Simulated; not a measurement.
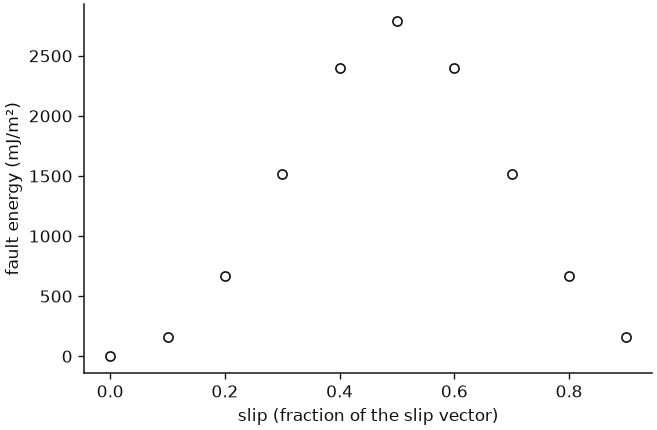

Plotted: fault energy against slip for Al₂Cu, space group P4/mmm (No. 123).

Structure:
```yaml
crystal:
  lattice:
    - [0.00000, -4.08417, 0.00000]
    - [0.00000, 0.00000, -2.84639]
    - [12.25252, 0.00000, 0.00000]
  atoms:
    - { symbol: Al, position: [0.00000, 0.50000, 0.08332] }
    - { symbol: Al, position: [0.00000, 0.50000, 0.41665] }
    - { symbol: Al, position: [0.00000, 0.50000, 0.74998] }
    - { symbol: Al, position: [0.50000, 0.50000, 0.91665] }
    - { symbol: Al, position: [0.50000, 0.50000, 0.24998] }
    - { symbol: Al, position: [0.50000, 0.50000, 0.58332] }
    - { symbol: Cu, position: [0.00000, 0.00000, 0.24998] }
    - { symbol: Cu, position: [0.00000, 0.00000, 0.58332] }
    - { symbol: Cu, position: [0.00000, 0.00000, 0.91665] }
```

How it was computed, with an electronic-structure code: rigid slide of a crystal across a plane by tilting cell vector c, one fault a cell, unrelaxed, by plane-wave density functional theory with PAW datasets, free energies less that of the undisturbed cell; scalar-relativistic. Level: PBEsol, no spin polarisation.

wave cutoff 420 eV; k mesh 11×16×4; occupations Gaussian; smearing width 0.15 eV; k shift (0, 0, 0) (mesh steps); start relaxed; height of the cut 0 (fraction of cell vector c); slip vector (1, 0) (multiples of cell vectors a and b).

The points at slip 0.6, 0.7, 0.8 and 0.9 follow from computed ones by symmetry.

From this curve and the settings, what does the calculation give for the shear traction at the same points?

The shear traction goes from 0.00 GPa at slip 0.0 to −7.96 GPa at 0.9, not monotonically, with a high of 23.08 GPa at 0.3 and a low of −23.08 GPa at 0.7.

```tsv
slip (fraction of the slip vector)	shear traction (GPa)
0.0	0.00
0.1	7.96
0.2	17.07
0.3	23.08
0.4	17.81
0.5	-0.02
0.6	-17.81
0.7	-23.08
0.8	-17.07
0.9	-7.96
```

Cost: 6 of the runs behind this (PBEsol single point; inputs of 9 atoms) needed 33 to 68 s of wall time each (median 53 s), on 2 threads of Intel Xeon at 2.7 GHz. Launch command: `dft run input.yaml --threads 2 --pin off --max-ram 5120MiB --backend cpu --events-out ev --progress --plain --runs-dir out`. The hosts were shared, and the program was a development build.
